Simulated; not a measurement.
Input of the run:

```
crystal:
  lattice:
    - [1.500345011, 0.866224596, 4.874965987]
    - [-1.500345011, 0.866224596, 4.874965987]
    - [0.0, -1.732449192, 4.874965987]
  atoms:
    - { symbol: Mg, position: [0.0, 0.0, 0.0] }
    - { symbol: Zn, position: [0.5, 0.5, 0.5] }
    - { symbol: O, position: [0.2522540991, 0.2522540991, 0.2522540991] }
    - { symbol: O, position: [0.7477459009, 0.7477459009, 0.7477459009] }
kpoints:
  mp_grid: { grid: [6, 6, 6] }
hamiltonian:
  xc: pbe
scf:
  occupations: { method: fixed }
  n_extra_bands: 5
output:
  forces: true
  stress: true
  eigenvalues: true
  write_density: true
  write_potential: true
  elf: true
  volumetric_format: npy
```

Run as:
```bash
dft run input.yaml --threads 4 --pin off --max-ram 4608MiB --backend cpu --events-out ev --progress --plain --runs-dir out
```

What does the calculation give for the electronic structure?

There is a gap; over the k points computed it is 2.68 eV (indirect; the smallest direct gap is 3.00 eV). The upper group of valence states starts about 6.3 eV under the valence-band top, with a gap beneath it; it holds about 22 electrons a cell. Within the window shown, the tallest peak of the filled states lies 4.8 eV under the valence-band top, at about 7.5 states per eV and cell.

The cell is at 7 GPa in this functional.

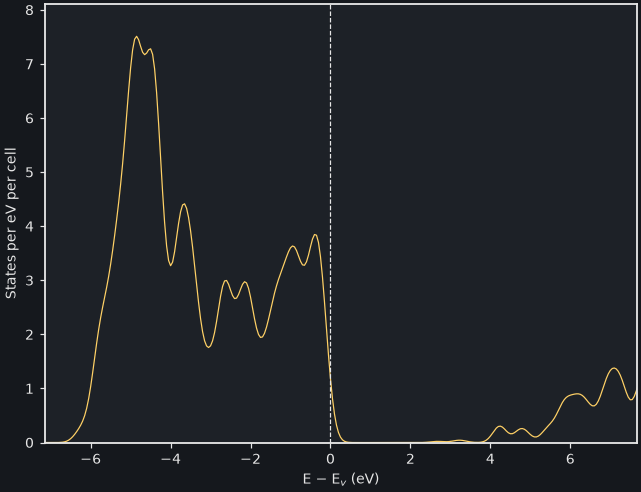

Density of states. Energies are counted from the top of the valence band. The curve is built from the levels of the k mesh with Gaussians 0.4 eV wide, which also blur the band edges.

The PBE single point behind this (4 atoms in its input) took 1.3 s on 4 threads of Arm Neoverse N1. The host was shared with other jobs. The program was a development build.
